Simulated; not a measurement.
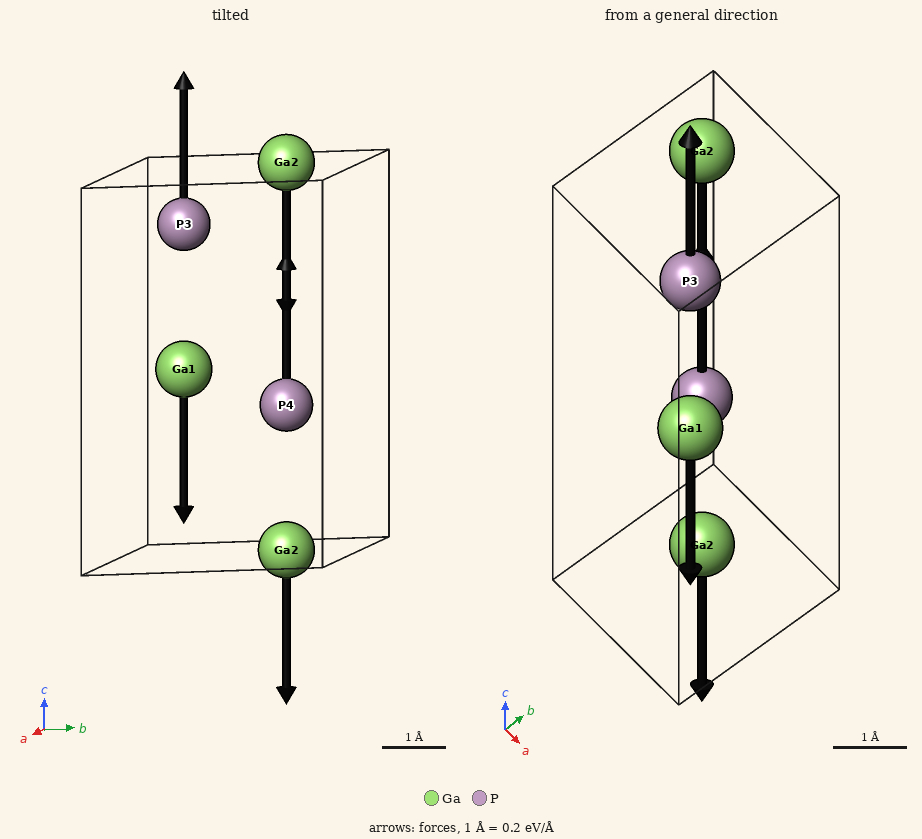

Drawn in the spheres-only manner and seen slightly off an axis and from a general direction. Lines trace the edges of the simulation cell. The arrows are the computed forces on the atoms.

System: GaP. Method used: unnamed code, DFT PBE, scalar-relativistic, plane waves, PAW. It ran with a 420 eV plane-wave basis, a 12×12×4 sampling of the Brillouin zone, Gaussian smearing of 0.05 eV, no spin polarisation.

**Is this an equilibrium geometry?**

No. The atoms still feel forces of up to about 0.41 eV/Å, far above a usual threshold of 0.01 to 0.03 eV/Å.

**Which atom has the biggest force on it?**

Ga1, Ga2, P3 and P4, about 0.41 eV/Å.

**List the mean force on each species.**

Mean magnitudes: about Ga 0.41 eV/Å, P 0.41 eV/Å.

Starting structure: a structure listed in the Materials Project. The cell was then strained or its atoms displaced on purpose. A calculation with the program used it as input.

Timing: the PBE single point behind this (4 atoms in its input) took 8.2 s of wall time on 2 threads of Intel Xeon at 2.5 GHz (Skylake/Cascade Lake), with a peak memory of 0.4 GiB. The host was shared, and the program was a development build.
